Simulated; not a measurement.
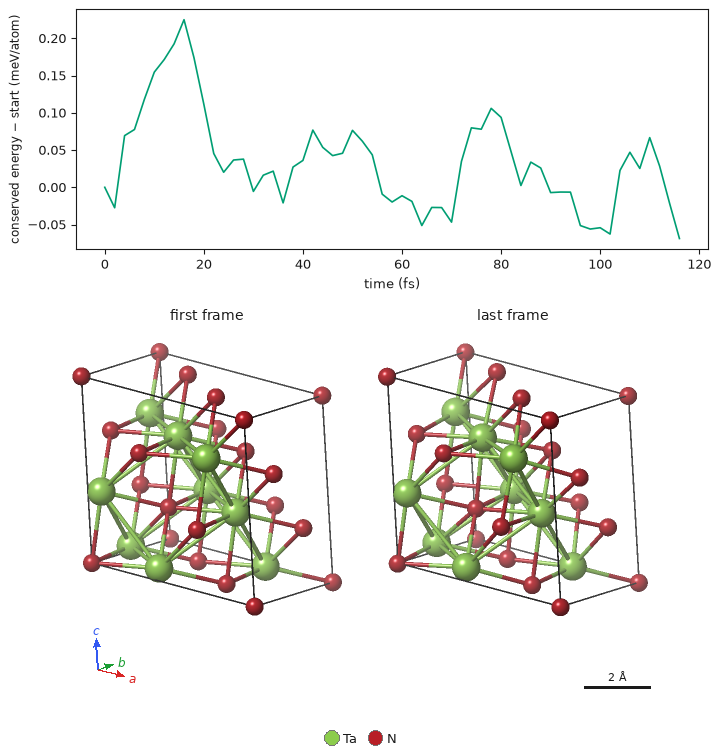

A Born-Oppenheimer molecular dynamics run of an 18-atom cell of TaN (set up in P-6m2), 116 fs long. Style: ball-and-stick. Shown: the simulation cell, slightly off an axis. Bonds to atoms that aren't drawn are left out.

Theory: DFT PBE, scalar-relativistic, plane waves, PAW. Run with plane-wave cutoff 420 eV; k-point mesh 2 × 2 × 2; Fermi-Dirac smearing 0.05 eV; volume 1.01 times that of the reference cell; Langevin thermostat and barostat (NPT); set temperature 450 K; time step 2 fs; friction 0.02 per fs; target pressure 0 GPa.

Question: How well is the energy conserved, and can the run be trusted?

Answer: The conserved quantity stays between −0.069 and 0.22 meV per atom of its start. A straight-line fit has a slope that amounts to −0.11 meV per atom over 116 fs (0.2 % of the mean kinetic energy), and the ripple about it is 0.7 % of the kinetic energy's fluctuation. With a drift under 2 % and a ripple under 7 %, the integration is accurate. Over the second half the temperature averages 382 K (spread ±49 K). The potential energy in the second half lies on average 54.3 meV per atom above the first frame. The mean pressure there is −4.0 GPa. The volume ends +0.3 % from the start.

The run took 3.5 min on 4 threads of Arm Neoverse N1, on a shared host, peak memory 0.7 GiB.
